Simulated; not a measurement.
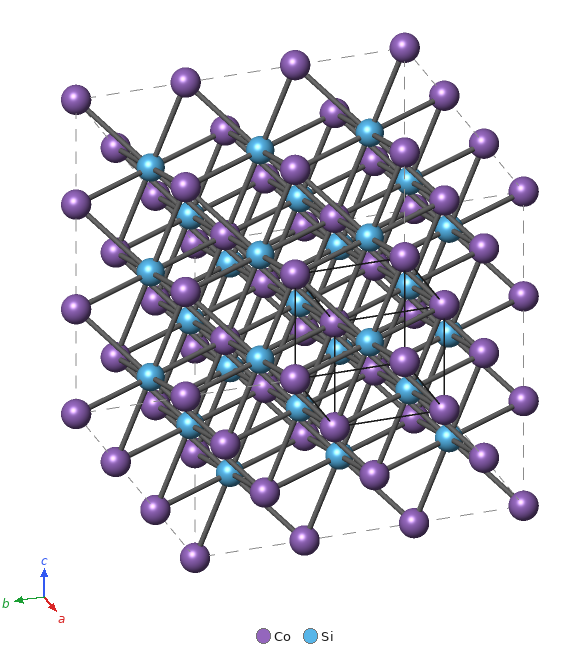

This ball-and-stick model is shown from a general direction. The solid frame is a single conventional unit cell within a 3×3×3 block.

CoSi, space group Pm-3m (No. 221), a = 2.78 Å, b = 2.78 Å, c = 2.78 Å, α = 90.00°, β = 90.00°, γ = 90.00°.

Level of theory and settings: DFT PBEsol, scalar-relativistic, plane waves, PAW, wavefunction cutoff 420 eV, an 18×18×18 grid in reciprocal space, Gaussian smearing of 0.15 eV, collinear spins. The state is ferromagnetic, in a cell of 2 atoms.

**Is it conducting or gapped at this level?**

No gap: in this calculation bands cross the Fermi level.

**Under what pressure is the structure?**

The computed pressure is -6.5 GPa (stretched: it would shrink).

The model was built from a structure listed in the Materials Project. Earlier steps of the study may have refined or changed the cell and positions. A calculation with the program used it as input.

At this level of theory the cell isn't at rest (stretched, at -6 GPa), so its distances can differ from those at equilibrium, the more so the softer the solid, and its magnetic state may change on relaxation.

Run time: the PBEsol single point behind this (2 atoms in its input) took 26 s (wall time) on one thread (processor not recorded). The program was a development build.
